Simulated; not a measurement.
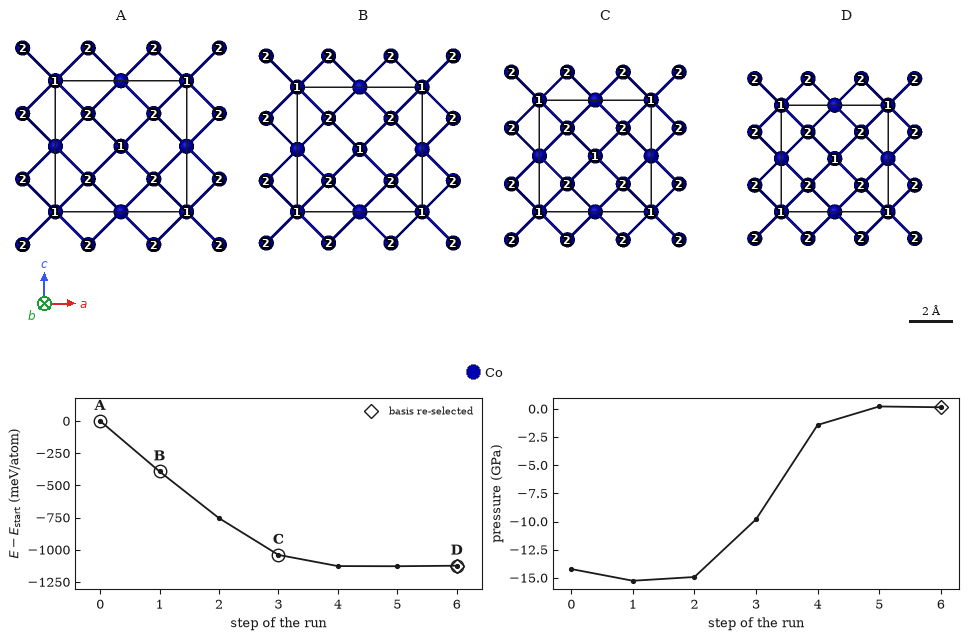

Frames of a relaxation of a crystal of Co (a generated structure, set up in Fd-3m) (coarse preliminary run), marked on the history of the run. The picture is a ball-and-stick view of the conventional cell (4 times the calculation's cell), seen along the b axis. Lengths and directions refer to the drawn axes.

Case: Sn → Co on all its sites, cell and atoms relaxed.

Method: DFT PBE, scalar-relativistic, plane waves, PAW.

Input file:
```yaml
crystal:
  lattice:
    - [0.0, 3.1162628961, 3.1162628961]
    - [3.1162628961, 0.0, 3.1162628961]
    - [3.1162628961, 3.1162628961, 0.0]
  atoms:
    - { symbol: Co, position: [0.0, 0.0, 0.0], spin: 2.3 }
    - { symbol: Co, position: [0.25, 0.25, 0.25], spin: 2.3 }
basis:
  ecutwfc: 420
kpoints:
  mp_grid: { grid: [6, 6, 6] }
hamiltonian:
  xc: pbe
scf:
  occupations: { method: gaussian, width: 0.1 }
output:
  forces: true
  stress: true
  eigenvalues: true
  populations: true
magnetization:
  spin_polarized: true
relax:
  adjacent_minimum: "off"
  f_tol: 0.05
  max_steps: 60
  cell: { stress_tol: 0.5 }
```

Launched with:
```bash
dft run input.yaml --threads 1 --pin off --max-ram 2560MiB --backend cpu --events-out ev --progress --plain --runs-dir out
```

**Describe the path.**

The atoms keep their places relative to the cell (all moves are under 0.005 Å). The volume changes by −46.2 %, with a = b = c 6.233 → 5.068 Å (−18.7 %). Among the contacts that change: Co1–Co2 2.699 → 2.195 Å. The space group stays Fd-3m (No. 227). The energy falls by 1124 meV per atom in 5 accepted moves (6 points after the start). All forces vanish by symmetry, so only the cell relaxes. The pressure goes from −14.22 to 0.14 GPa. The SCF was repeated once at an unchanged geometry on a basis and grid sized afresh for the cell, which shifted the energy by 4.0 meV per atom at most. The run took 23 s on 1 thread of Arm Neoverse V1, on a shared host, peak memory 0.33 GiB. Energy changes below include the shifts from bases selected anew. From step 0 to 1: volume −13.9 %, energy −392 meV per atom. From step 1 to 3: volume −28.0 %, energy −648 meV per atom. From step 3 to 6: volume −13.2 %, energy −84.0 meV per atom.
